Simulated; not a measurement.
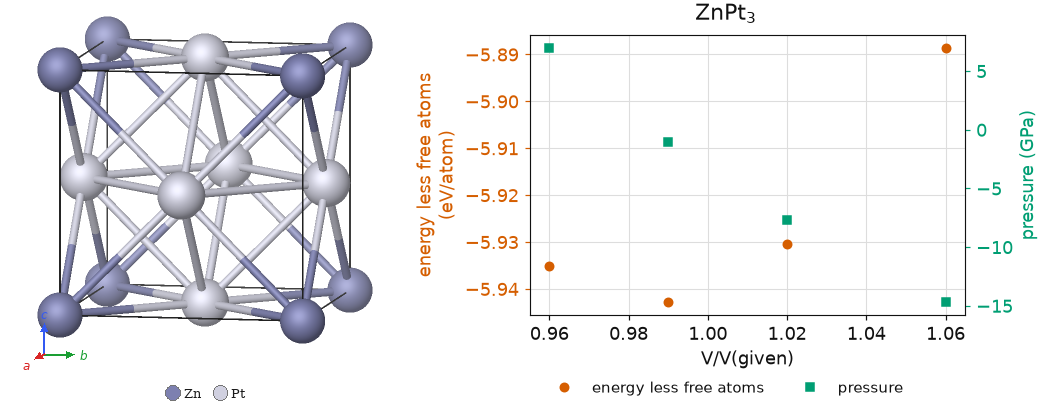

**Figure.** Energy less free atoms and pressure against V/V(given) for ZnPt₃, space group Pm-3m (No. 221). The conventional cell is drawn beside the plot.

V(given) is 14.75 Å³/atom.

The energy less free atoms is −5.9351 eV/atom at V/V(given) 0.96 and −5.8886 eV/atom at 1.06; the lowest computed point is at V/V(given) 0.99 (−5.9429 eV/atom), and no other minimum shows among the points. The pressure falls from 7.0 GPa at V/V(given) 0.96 to −14.7 GPa at 1.06, and changes sign near 0.99.

Computed with an electronic-structure code: periodic Kohn-Sham DFT of a crystal at fixed atoms, scaled to the stated factor times the given cell; pressure positive in compression, energy less spherical unpolarised free atoms. Level: PBEsol.

```json
{"setting": "method", "value": "all-electron LAPW"}
{"setting": "relativity", "value": "scalar"}
{"setting": "k mesh", "value": "9×9×9"}
{"setting": "occupations", "value": "Fermi–Dirac"}
{"setting": "smearing width", "value": "0.03 eV"}
{"setting": "basis error target", "value": "1 (meV/atom)"}
{"setting": "nucleus", "value": "Gaussian"}
```

Cell as given: a = 3.893 Å, b = 3.893 Å, c = 3.893 Å, α = 90.00°, β = 90.00°, γ = 90.00°; 4 atoms.

Keep in mind: no spin-orbit coupling on heavy atoms.

Input of one of the runs behind the figure:
```
crystal:
  lattice:
    - [3.9187822083, 0.0, 0.0]
    - [0.0, 3.9187822083, 0.0]
    - [0.0, 0.0, 3.9187822083]
  atoms:
    - { symbol: Zn, position: [0.0, 0.0, 0.0] }
    - { symbol: Pt, position: [0.0, 0.5, 0.5] }
    - { symbol: Pt, position: [0.5, 0.0, 0.5] }
    - { symbol: Pt, position: [0.5, 0.5, 0.0] }
kpoints:
  mp_grid: { grid: [9, 9, 9] }
  band_path:
    path:
      - [0.0, 0.0, 0.0]
      - [0.0, 0.5, 0.0]
      - [0.5, 0.5, 0.0]
      - [0.0, 0.0, 0.0]
      - [0.5, 0.5, 0.5]
      - [0.0, 0.5, 0.0]
      - [0.5, 0.5, 0.5]
      - [0.5, 0.5, 0.0]
    npoints: 5
scf:
  occupations: { method: fermi_dirac, width: 0.03 }
hamiltonian:
  xc: pbesol
  pseudopotentials: { kind: all_electron, lapw: { basis_error: 0.001 } }
output:
  forces: true
  stress: true
  eigenvalues: true
```

Launched with:
```bash
dft run input.yaml --threads 1 --pin off --max-ram 4096MiB --backend cpu --events-out ev --progress --plain --runs-dir out
```

Run times: 4 timed runs behind this (inputs of 4 atoms) took 2.2 to 2.3 min of wall time each, on one thread of Arm Neoverse V1. The hosts were shared, so the times are rough. The program was a development build.
